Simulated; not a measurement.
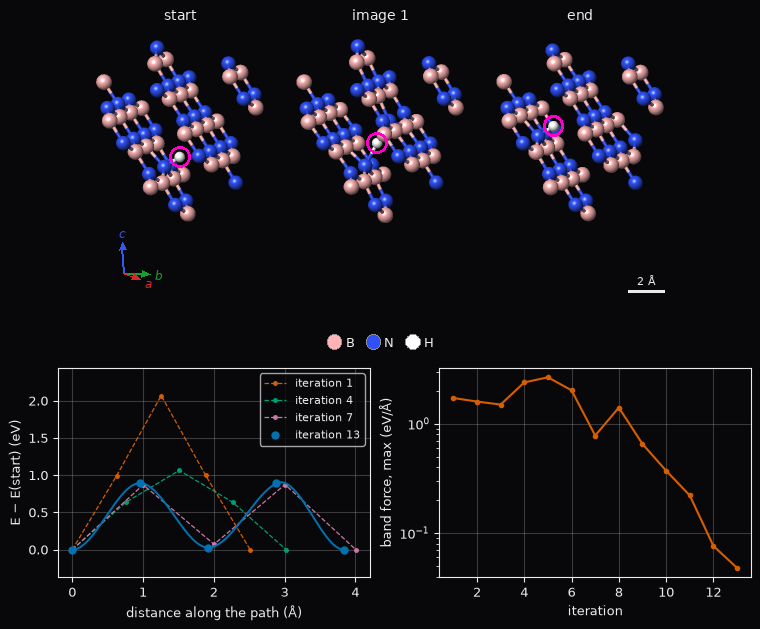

NEB run on a defect cell of composition B₁₆HN₁₆ (cell charge +1) (33 atoms in the cell). Images are numbered from 0 (start) to 4 (end). The plot follows the band through its iterations. Style: ball-and-stick. Shown: the atoms within 4.9 Å of the middle of the path, slightly off an axis. The moving atom is ringed, with any periodic copies. Bonds to atoms that aren't drawn are left out.

Computed with an electronic-structure code, DFT PBE+D3(BJ), scalar-relativistic, plane waves, PAW. Set-up: plane-wave cutoff 420 eV; k-point mesh 2 × 2 × 2; Gaussian smearing 0.02 eV; 3 movable images; climbing image.

**Did the band converge, and can the barrier be trusted?**

The run is converged, with reservations. The band converged in 13 iterations. The largest component of the band force went from 1.7 to 0.048 eV/Å. The climbing image converged on the top of the path. Its curvatures weren't checked. The first iteration put the highest image at 2.07 eV. The two ends have the same energy, and the highest point, image 1, lies 0.89 eV above the start. The profile has 2 maxima (images 1, 3) with a dip at image 2 (+0.03 eV), so the process runs in steps.

Limits of the set-up: the periodic images lie only 6.7 Å apart, so the values are limited by the cell's size; the cell is charged, on a uniform background, and energies carry no finite-size correction.

Cost: 86 s on 4 threads of Intel(R) Xeon(R) 6975P-C (Granite Rapids) (shared host), peak memory 1.2 GiB.
